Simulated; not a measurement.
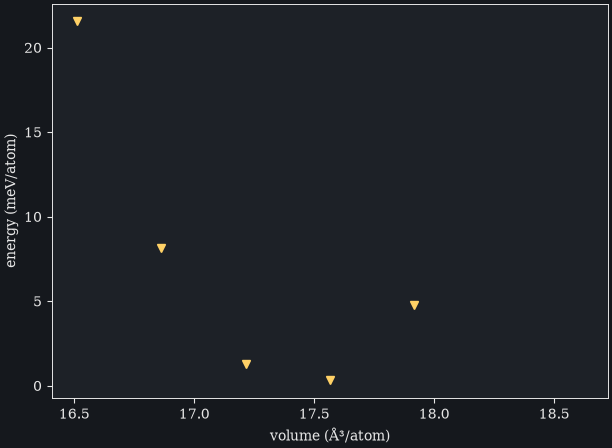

The picture above shows the energy against volume for Ti₃Nb, space group I4/mmm (No. 139).

Cell as given: a = 5.291 Å, b = 5.291 Å, c = 5.291 Å, α = 136.10°, β = 136.10°, γ = 63.82°; 4 atoms.

How it was computed, with an electronic-structure code: plane-wave DFT, no spin polarisation; energies at scaled volumes of the given cell, shape and fractions fixed, counted from the fit's minimum, third-order Birch-Murnaghan fit. Level: r2SCAN.

| setting | value |
| --- | --- |
| k mesh | 9×9×9 |
| occupations | Fermi–Dirac |
| smearing width | 0.05 eV |
| potentials | built-in PAW |
| wave cutoff | 500 eV |
| density cutoff | 2000 eV |

The points at volume 18.27 Å³/atom and 18.62 Å³/atom are left out of the plot. What values does the calculation give there?

```json
{"volume (Å³/atom)": "18.27", "energy (meV/atom)": "14.17"}
{"volume (Å³/atom)": "18.62", "energy (meV/atom)": "28.09"}
```

Keep in mind: the atomic fractions, and in a volume scan the shape, are frozen while scaling, which makes layered, chain and framework solids too stiff.

Timing: a run of the r2SCAN equation of state behind this (4 atoms in its input) took 1.7 min on 2 threads of Arm Neoverse V2. The host was shared, and the program was a development build.
